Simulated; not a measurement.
```xyz
12
Lattice="4.9330 0.0000 0.0000 0.0000 4.9330 0.0000 0.0000 0.0000 6.7927" Properties=species:S:1:pos:R:3 pbc="T T T"
Si    4.0009    0.9321    5.0945
Si    3.3987    3.3987    3.3964
Si    0.9321    4.0009    1.6982
Si    1.5344    1.5344    0.0000
O     0.6265    1.1559    5.4968
O     1.3107    3.0931    0.4023
O     4.3065    3.7772    2.1004
O     3.6224    1.8400    3.7986
O     3.0931    1.3107    6.3904
O     3.7772    4.3065    4.6923
O     1.8400    3.6224    2.9941
O     1.1559    0.6265    1.2959
```

Space group P4₁2₁2.

All numbers below come from an electronic-structure code, Kohn-Sham DFT of a periodic cell, PBE with D4, built-in PAW.

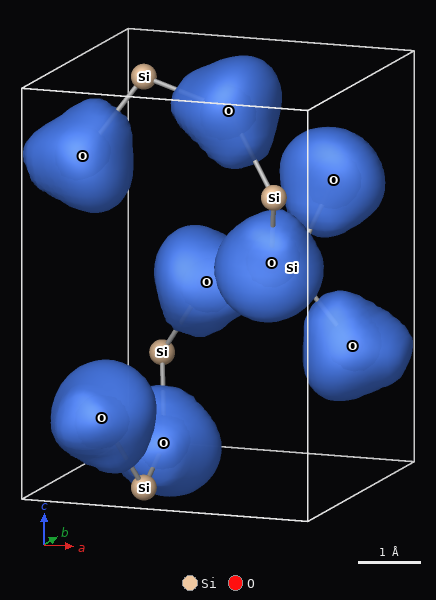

SiO$_{2}$. Isosurface of the ELF at 0.75 (blue), seen slightly off an axis. Only the valence region is drawn (cores and ρ < 0.01 e/Å³ removed). Sticks mark near contacts.

Core electrons are frozen (PAW), and the valence fields are smoothed inside the atomic spheres.

Q: Where are the electrons localised?

A: At this value the surface marks out eight regions on O in which the atom's valence shell and bonds are merged, counted in one cell of 12 atoms. Regions shared between cells count once.

Values along some short contacts:
Si–O (1.63 Å): the ELF peaks at about 0.85 between the atoms, as expected for a polar covalent bond.

Q: Does the calculation make it a metal, or give it a gap?

A: It is gapped, with a Kohn–Sham gap of 5.7 eV on the k-point mesh, an upper bound to the gap of this method.

The PBE+D4 cell relaxation behind this (12 atoms in its input) took 62 s of wall time on 4 threads of Arm Neoverse V2, with a peak memory of 0.56 GiB. Command: `dft run input.yaml --threads 4 --pin off --max-ram 11264MiB --backend cpu --events-out ev --progress --plain --runs-dir out`. The host was shared with other jobs. The program was a development build.
